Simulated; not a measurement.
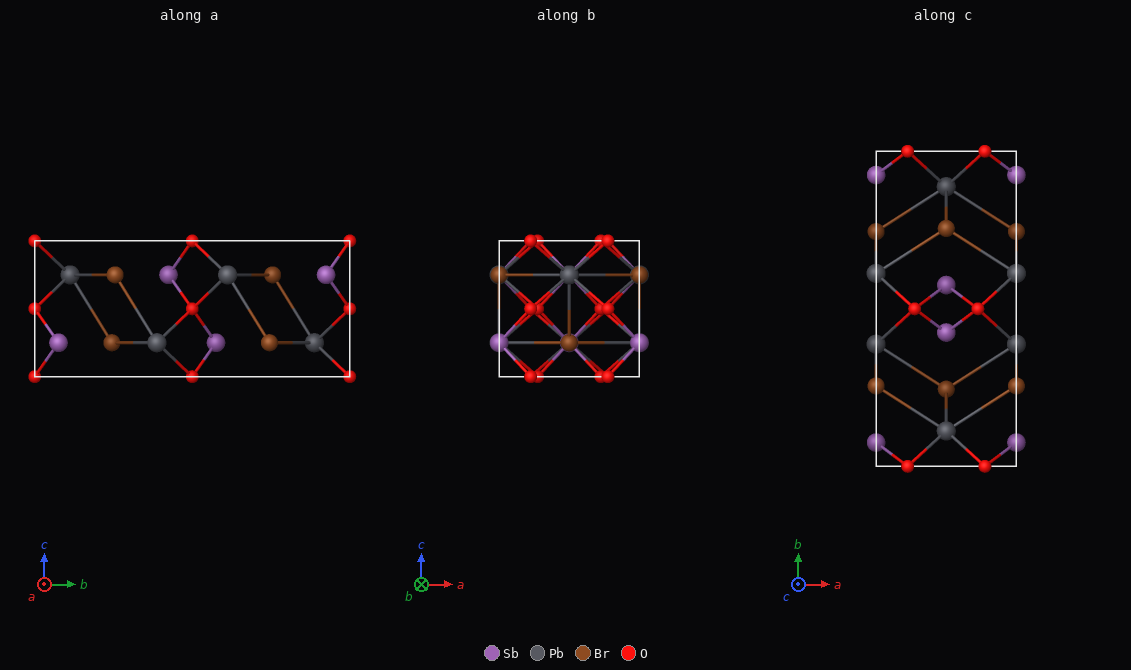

View along the a axis, along the b axis and along the c axis, drawn as a ball-and-stick model. The edges of the conventional unit cell are marked.

The box has a = 5.76 Å, b = 12.92 Å, c = 5.57 Å, α = 90.00°, β = 90.00°, γ = 90.00°.

Pairs joined by sticks: Br–Pb up to 3.46 Å, O–Pb up to 2.76 Å, O–Sb up to 2.67 Å (cut-off distances).

The composition is SbPbBrO2.

Question: What kind of lattice is this?

Answer: Base-centred orthorhombic.

Question: Which space group does it belong to?

Answer: Cmcm (No. 63), with Sb on 4c, Pb on 4c, Br on 4c and O on 8e.

The structure comes from a structure based on an entry of the Materials Project. Earlier steps of the study may have refined or changed the cell and positions. A calculation with the program used it as input.

The r2SCAN single point behind this (10 atoms in its input) took 17 s of wall time on 2 threads of Arm Neoverse V2, with a peak memory of 1.2 GiB. The host was shared with other jobs. The program was a development build.
